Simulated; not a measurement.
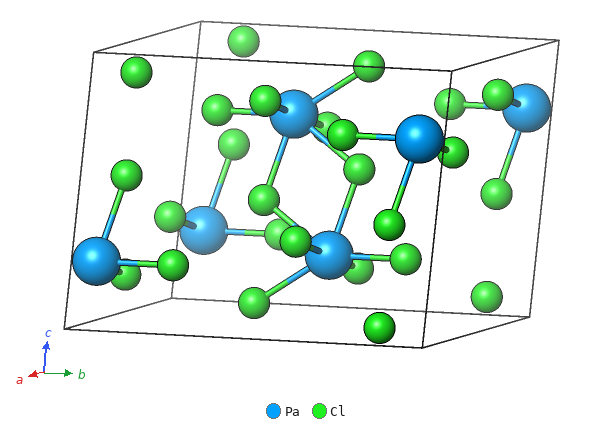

Drawn in the ball-and-stick manner and seen slightly off an axis. Atoms at the boundary of the conventional unit cell (the box) are drawn once for each face, edge or corner they touch.

Cell: a = 8.23 Å, b = 11.74 Å, c = 8.46 Å, α = 90.00°, β = 105.52°, γ = 90.00°.

The composition is PaCl5.

Identify the Bravais lattice.

Answer. Base-centred monoclinic.

In how many dimensions do the bonds extend?

Answer. The bonds build PaCl5 chains along [001].

The cell started as a structure as deposited in the Crystallography Open Database. The geometry comes from a coarse first relaxation with DFT PBE, scalar-relativistic, plane waves, PAW.

Run time: the PBE fixed-volume relaxation behind this (12 atoms in its input) took 21 s of wall time on 8 threads (processor not recorded). The program was a development build.
